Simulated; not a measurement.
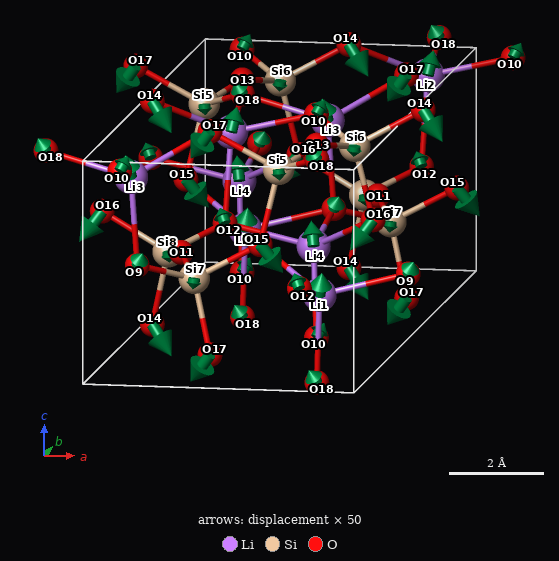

A relaxation of a crystal of Li2Si2O5 (built on the database structure type). The starting structure is drawn; green arrows show the displacements (the part carried along by the change of the cell is left out), magnified 50 times.

The picture is a ball-and-stick view of the conventional cell (2 times the calculation's cell), seen slightly off an axis. Lengths and directions refer to the drawn axes.

Computed with DFT, r2SCAN, plane waves, PAW.

Input file:
```yaml
crystal:
  lattice:
    - [2.9379146351, -7.3845642593, 0.0]
    - [2.9379146351, 7.3845642593, 0.0]
    - [0.0, 0.0, 4.8433767152]
  atoms:
    - { symbol: Li, position: [0.0945346556, 0.209675084, 0.5981498938] }
    - { symbol: Li, position: [0.209675084, 0.0945346556, 0.0981498938] }
    - { symbol: Li, position: [0.790324916, 0.9054653444, 0.0981498938] }
    - { symbol: Li, position: [0.9054653444, 0.790324916, 0.5981498938] }
    - { symbol: Si, position: [0.1964385935, 0.4922893606, 0.0929655943] }
    - { symbol: Si, position: [0.8035614065, 0.5077106394, 0.0929655943] }
    - { symbol: Si, position: [0.5077106394, 0.8035614065, 0.5929655943] }
    - { symbol: Si, position: [0.4922893606, 0.1964385935, 0.5929655943] }
    - { symbol: O, position: [0.7599192404, 0.9029676369, 0.5000631603] }
    - { symbol: O, position: [0.9029676369, 0.7599192404, 1.0000631603] }
    - { symbol: O, position: [0.5, 0.0, 0.536397014] }
    - { symbol: O, position: [0.2400807596, 0.0970323631, 0.5000631603] }
    - { symbol: O, position: [0.0, 0.5, 0.036397014] }
    - { symbol: O, position: [0.5445058405, 0.2702519483, 0.9269555046] }
    - { symbol: O, position: [0.2702519483, 0.5445058405, 0.4269555046] }
    - { symbol: O, position: [0.7297480517, 0.4554941595, 0.4269555046] }
    - { symbol: O, position: [0.4554941595, 0.7297480517, 0.9269555046] }
    - { symbol: O, position: [0.0970323631, 0.2400807596, 1.0000631603] }
kpoints:
  mp_grid: { grid: [4, 4, 6] }
hamiltonian:
  xc: r2scan
scf:
  occupations: { method: fermi_dirac, width: 0.02 }
relax:
  f_tol: 0.005
  cell: {}
output:
  write_density: true
  write_potential: true
  elf: true
  volumetric_format: npy
```

**What happened in the run?**

Over 3 accepted moves (5 points after the start) the energy falls by 94.8 meV per cell of the calculation. The largest force component goes from 0.32 to 0.0046 eV/Å. The pressure goes from −4.60 to 0.01 GPa. The line search rejected the trial step at point 3 of the run, counted from 0. At 1 point the geometry stayed and the basis and grid were re-selected for the new cell (energy shift of 2.9 meV per cell of the calculation at most each time). The largest moves relative to the cell, 0.016 Å, are those of O14, O15, O16 and O17. O16 goes roughly along [−1 0 −2]. By element the largest moves are O 0.016 Å, Li 0.011 Å, Si 0.005 Å. The drawn cell changes as follows: a 5.876 → 5.805 Å (−1.2 %), b 14.769 → 14.632 Å (−0.9 %), c 4.843 → 4.779 Å (−1.3 %); the volume changes by −3.4 %. Some distances before and after: Li1–Li4 2.467 → 2.432 Å, Li1–O15 2.078 → 2.045 Å, Li1–O12 1.967 → 1.940 Å, Li1–O9 1.954 → 1.930 Å. The space group stays Ccc2 (No. 37). Cost: 20 s on 1 × NVIDIA H100 80GB HBM3 with 2 threads of AMD EPYC 7R13 Processor (Zen 3) (shared host), peak memory 1.5 GiB.
